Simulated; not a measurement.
# Ba (P4/mmm): convergence with smearing width

Aim: find how far smearing width must go before the results for Ba settle, at r2SCAN. This setting moves, with any that are tied to it; all else stays.

All numbers are computed with an electronic-structure code; they aren't measurements. Logs are shortened: lines on timing, memory, paths and dates and some standing lists are left out, and cuts for length are marked.

### Step 1. Starting point

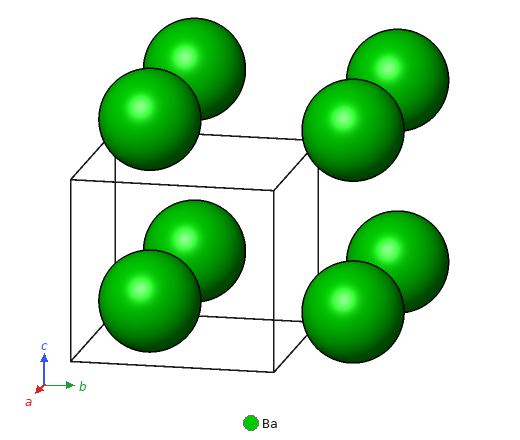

The structure, seen slightly off an axis (barium green).

This isn't the form of Ba at room conditions, which is bcc.

### Step 2. With smearing width 0.3 eV

input.yaml reads:

```yaml
crystal:
  lattice:
    - [3.99965, 0.0, 0.0]
    - [0.0, 3.99965, 0.0]
    - [0.0, 0.0, 3.605539]
  atoms:
    - { symbol: Ba, position: [0.5, 0.5, 0.5] }
hamiltonian:
  xc: r2scan
  pseudopotentials: { kind: paw }
kpoints:
  mp_grid: { grid: [6, 6, 6] }
scf:
  occupations: { method: gaussian, width: 0.3 }
output:
  forces: true
  stress: true
  eigenvalues: true
```

Potentials or basis: built-in PAW.

On the command line:

```bash
$ dft run input.yaml --threads 2 --pin off --max-ram 5632MiB --backend cpu --events-out ev --progress --plain --runs-dir out
```

Run time: 1.8 s. Hardware: 2 threads of Arm Neoverse V2, shared host; peak memory 0.4 GiB.

What came out:

```yaml
Free_energy: -5964.1795 eV
Pressure: 0.3 GPa
Band_gap_on_the_k_mesh: none (metal or under the smearing width)
```

### Step 3. With smearing width 0.2 eV

input.yaml: that of step 2 with these lines changed.

```diff
@@ -13,3 +13,3 @@
 scf:
-  occupations: { method: gaussian, width: 0.3 }
+  occupations: { method: gaussian, width: 0.2 }
 output:
```

Potentials or basis: built-in PAW.

On the command line:

```bash
$ dft run input.yaml --threads 2 --pin off --max-ram 5632MiB --backend cpu --events-out ev --progress --plain --runs-dir out
```

Wall time 1.8 s (2 threads of Arm Neoverse V2, shared host); peak memory 0.4 GiB.

Results:

```
Free energy            : -5964.1661 eV
Pressure               : 0.3 GPa
Band gap on the k mesh : none (metal or under the smearing width)
```

### Step 4. With smearing width 0.15 eV

input.yaml: that of step 3 with these lines changed.

```diff
@@ -13,3 +13,3 @@
 scf:
-  occupations: { method: gaussian, width: 0.2 }
+  occupations: { method: gaussian, width: 0.15 }
 output:
```

On the command line:

```bash
$ dft run input.yaml --threads 2 --pin off --max-ram 5632MiB --backend cpu --events-out ev --progress --plain --runs-dir out
```

Run time: 1.8 s. Hardware: 2 threads of Arm Neoverse V2, shared host; peak memory 0.4 GiB.

What came out:

```yaml
Free_energy: -5964.1609 eV
Pressure: 0.3 GPa
Band_gap_on_the_k_mesh: none (metal or under the smearing width)
```

### Step 5. With smearing width 0.1 eV

input.yaml: that of step 4 with these lines changed.

```diff
@@ -13,3 +13,3 @@
 scf:
-  occupations: { method: gaussian, width: 0.15 }
+  occupations: { method: gaussian, width: 0.1 }
 output:
```

On the command line:

```bash
$ dft run input.yaml --threads 2 --pin off --max-ram 5632MiB --backend cpu --events-out ev --progress --plain --runs-dir out
```

It took 1.8 s on 2 threads of Arm Neoverse V2, shared host; peak memory 0.4 GiB.

What came out:

```yaml
Free_energy: -5964.1568 eV
Pressure: 0.3 GPa
Band_gap_on_the_k_mesh: none (metal or under the smearing width)
```

### Step 6. With smearing width 0.05 eV

input.yaml: that of step 5 with these lines changed.

```diff
@@ -13,3 +13,3 @@
 scf:
-  occupations: { method: gaussian, width: 0.1 }
+  occupations: { method: gaussian, width: 0.05 }
 output:
```

Potentials or basis: built-in PAW.

On the command line:

```bash
$ dft run input.yaml --threads 2 --pin off --max-ram 5632MiB --backend cpu --events-out ev --progress --plain --runs-dir out
```

Wall time 1.8 s (2 threads of Arm Neoverse V2, shared host); peak memory 0.4 GiB.

The run converged. Its results:

```
Free energy            : -5964.1541 eV
Pressure               : 0.4 GPa
Band gap on the k mesh : none (metal or under the smearing width)
```

### Step 7. With smearing width 0.025 eV

input.yaml: that of step 6 with these lines changed.

```diff
@@ -13,3 +13,3 @@
 scf:
-  occupations: { method: gaussian, width: 0.05 }
+  occupations: { method: gaussian, width: 0.025 }
 output:
```

On the command line:

```bash
$ dft run input.yaml --threads 2 --pin off --max-ram 5632MiB --backend cpu --events-out ev --progress --plain --runs-dir out
```

Run time: 1.8 s. Hardware: 2 threads of Arm Neoverse V2, shared host; peak memory 0.4 GiB.

Results (log left out):

| Quantity | Value |
| --- | --- |
| Free energy | -5964.1534 eV |
| Pressure | 0.4 GPa |
| Band gap on the k mesh | none (metal or under the smearing width) |

### Step 8. With smearing width 0.01 eV

input.yaml: that of step 7 with these lines changed.

```diff
@@ -13,3 +13,3 @@
 scf:
-  occupations: { method: gaussian, width: 0.025 }
+  occupations: { method: gaussian, width: 0.01 }
 output:
```

On the command line:

```bash
$ dft run input.yaml --threads 2 --pin off --max-ram 5632MiB --backend cpu --events-out ev --progress --plain --runs-dir out
```

It took 1.8 s on 2 threads of Arm Neoverse V2, shared host; peak memory 0.4 GiB.

Results (log left out):

- Free energy: -5964.1531 eV
- Pressure: 0.4 GPa
- Band gap on the k mesh: none (metal or under the smearing width)

### Step 9. With smearing width 0.005 eV

input.yaml: that of step 8 with these lines changed.

```diff
@@ -13,3 +13,3 @@
 scf:
-  occupations: { method: gaussian, width: 0.01 }
+  occupations: { method: gaussian, width: 0.005 }
 output:
```

Potentials or basis: built-in PAW.

On the command line:

```bash
$ dft run input.yaml --threads 2 --pin off --max-ram 5632MiB --backend cpu --events-out ev --progress --plain --runs-dir out
```

The program printed:

```text
Warning: RAYON_NUM_THREADS=2 ignored (pool sized by the plan → 2); use --threads N
Engine: dft, aarch64-unknown-linux-gnu
Pseudopotentials: kind: paw
Pseudopotential: Ba, paw, valence charge 10, recommended cutoff 500 eV (meta_gga), Ba.paw
Functional definition: r2SCAN
  parameter k0 = 0.174
  parameter k1 = 0.065
  parameter a1 = 4.9479
  exchange = r2scan_x(k0 = k0, k1 = k1, a1 = a1)
  correlation = r2scan_c
Crystal: 1 atoms, lattice volume = 57.679 Å³
Basis set: ecut = 500 eV, 1453 PW (Γ), exchange–correlation on 120×120×108 points (64 copies of the dense FFT grid, shifted against one another)
Bands: 9, of which v1, the nominal top of the filled ones, is band 5 counted from 1 (4 counted from 0)
Symmetry: 16 space group operations
Space group: P4/mmm (ITA 123), of the structure as read, at distance tolerance 3.9e-5 Å
k-points: 40 of 216
Non-local potential: Ba, projectors of the file, l = 0: 3, l = 1: 2, l = 2: 2, l = 3: 2
PAW form: soft (Blöchl's): semilocal exchange-correlation on the pseudo side does not see the compensation charge
PAW frozen core: Ba, regenerated for the run's functional (the file was generated under x = pbe(κ = 0.804, μ = 0.2195149727645171), c = pbe(β = 0.06672455060314922))
PAW one-centre angular grid: Ba, 302 points (default); XC on 160 Gauss nodes
Initial density: superposition of atomic densities (neutral atoms: chi_scale 0, normalization atom), corrected by the library's trained network
Initial wavefunctions: pseudopotential atomic-orbital guess
Functional: x = r2scan, c = r2scan; τ floored in thin density (d = 2e-4 eV/Å³)
SCF iter   1: F=—  HF=-5964.095736 eV  |F-HF|=—  |Δ(HF+E_count)|=         —  Δρ=4.37e-3  dr2=2.64e-2  dr2_τ=1.63e-3  ethr=1.77e-3  ⟨swp⟩=8.3  Hψ=3670  notcnv=0
preconditioner: auto → none  [insulator: Δε(μ)=0.070 eV  Ē_g=3.110 eV  σ=0.005 eV  W_gap=0.61  n_scr=6 (ndim 8)  ℏωp=6.9 eV  f_vac=0.000  D(μ)=7.94/eV (n_scr^D=128)  ε∞_Penn≈5.9]
SCF iter   2: F=—  HF=-5964.152403 eV  |F-HF|=—  |Δ(HF+E_count)|=   5.67e-2  Δρ=1.93e-3  dr2=3.85e-3  dr2_τ=1.93e-4  ethr=2.64e-4  ⟨swp⟩=3.1  Hψ=1109  notcnv=0  defer=1
SCF iter   3: F=—  HF=-5964.152860 eV  |F-HF|=—  |Δ(HF+E_count)|=   4.57e-4  Δρ=4.75e-4  dr2=1.40e-4  dr2_τ=6.33e-6  ethr=3.85e-5  ⟨swp⟩=3.5  Hψ=739  notcnv=0  defer=1
SCF iter   4: F=—  HF=-5964.152955 eV  |F-HF|=—  |Δ(HF+E_count)|=   9.52e-5  Δρ=6.90e-5  dr2=3.67e-6  dr2_τ=9.17e-8  ethr=1.40e-6  ⟨swp⟩=3.2  Hψ=729  notcnv=0  defer=1
SCF iter   5: F=—  HF=-5964.152958 eV  |F-HF|=—  |Δ(HF+E_count)|=   3.12e-6  Δρ=7.02e-6  dr2=2.15e-8  dr2_τ=1.18e-9  ethr=3.67e-8  ⟨swp⟩=2.2  Hψ=515  notcnv=0  defer=1
SCF iter   6: F=-5964.152958 eV  HF=-5964.152958 eV  |F-HF|=4.79e-10  |Δ(HF+E_count)|=   4.40e-8  Δρ=5.75e-7  dr2=2.16e-10  dr2_τ=1.22e-11  ethr=2.15e-10  ⟨swp⟩=2.8  Hψ=1386  notcnv=0
SCF 1 converged in 6 iterations: F = -5964.152958 eV  dr2 = 2.16e-10
SCF converged after 6 iterations
Free energy (F): -5964.152958 eV
Harris-Foulkes:  -5964.152958 eV  (|F-HF|=4.79e-10)
Internal energy: -5964.152861 eV  (E = F + TS)
E sigma→0 (E₀):  -5964.152910 eV
Entropy (-TS):   -0.000097 eV (-0.097 meV/atom)
Fermi energy:    6.574344 eV
--- Per-component energies (eV) ---
  E_band       = -85.584949
  E_kinetic    = 167.259986
  E_local      = -371.673962  (includes V_loc(G=0)·N_el)
  E_nonlocal   = 55.969697
  E_hartree    = 118.292353
  E_xc         = -155.628510
  E_vxc        = -145.543409  (∫ρ·V_xc dr)
  E_paw        = -5251.646843  (= ΣΔE_a)
  E_vpaw       = -35.348176  (= ΣTr[D̂ρ^β])
  E_aug_tail   = -0.000001  (compensation charges beyond the density's cutoff)
  E_vtau       = 7.166155  (kinetic-family band-sum trace: ∫τ·v_τ [+ j·A + Jᵃ·Aᵃ] dr)
  E_ewald      = -526.795997
  E_core_change = 0.070416  (= ΣΔE_core)
  E_smearing   = -0.000097  (= −TS)
  E_closure    = -0.000000  (closes the sum)
  Σ components = -5964.152958   (vs F -5964.152958, Δ=0.00e0)
--- Forces (eV/Å), atoms counted from 1 ---
  atom   1  Ba     0.00000000    -0.00000000     0.00000000
  max |Σ_I F_I| component: 5.52e-30 eV/Å
--- Stress (GPa, compression-positive) ---
       -0.920074       0.000000       0.000000
        0.000000      -0.920074       0.000000
        0.000000       0.000000       2.996709
  P = ⅓ Tr σ = 0.3855 GPa (3.855 kbar)
--- Band table (eV; the first three rows and the last of 40) ---
  k-point 0: bands = ["-23.6550", "-8.1099", "-8.1099", "-7.7698", "3.8890", "6.6562", "6.6572", "11.4844", "12.2901"]
  k-point 1: bands = ["-23.6140", "-8.1708", "-8.0695", "-8.0695", "4.3791", "6.8642", "7.4118", "10.6808", "10.6808"]
  k-point 2: bands = ["-23.5300", "-8.8842", "-7.9868", "-7.9868", "5.4658", "7.3761", "8.4001", "9.3003", "9.3003"]
  k-point 39: bands = ["-23.3865", "-9.0104", "-8.4525", "-8.4525", "6.1443", "6.1443", "7.0046", "10.0392", "12.7806"]
```

Run time: 1.8 s. Hardware: 2 threads of Arm Neoverse V2, shared host; peak memory 0.4 GiB.

What came out:

```
Free energy            : -5964.1530 eV
Pressure               : 0.4 GPa
Band gap on the k mesh : none (metal or under the smearing width)
```

### Step 10. The series at a glance

```tsv
smearing width	energy less the tightest run, at zero smearing (meV/atom)	pressure (GPa)	SCF cycles	CPU time (s)	peak memory (GiB)
0.3 eV	-2.62	0.32	6	3.4	0.4
0.2 eV	-1.90	0.31	6	3.4	0.4
0.15 eV	-0.96	0.33	6	3.4	0.4
0.1 eV	-0.35	0.35	6	3.4	0.4
0.05 eV	-0.23	0.37	6	3.3	0.4
0.025 eV	-0.18	0.38	6	3.3	0.4
0.01 eV	-0.05	0.38	6	3.3	0.4
0.005 eV	0.00	0.39	6	3.3	0.4
```

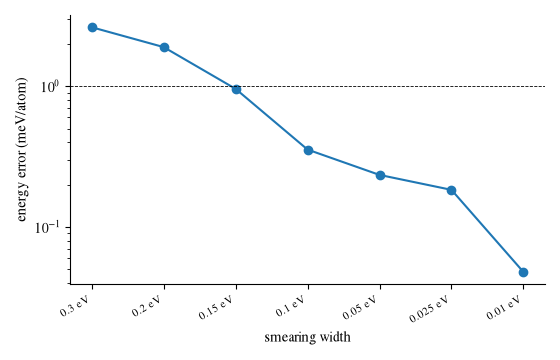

Size of the energy error against the tightest run, which is left out; errors under 0.01 meV/atom are drawn at 0.01, and the dashed line marks 1 meV/atom.

Against the tightest run, the energy stays within 1 meV/atom from 0.15 eV on; the pressure stays within 0.1 GPa from 0.3 eV on. Narrower smearing needs a denser k mesh, so at a fixed mesh the narrowest width isn't the most accurate. The tightest run that finished is the yardstick and may itself not be fully converged.

Caveats: the PAW data sets come from PBE, with cores solved anew for the run's functional, which leaves a small shift of forces and pressure.
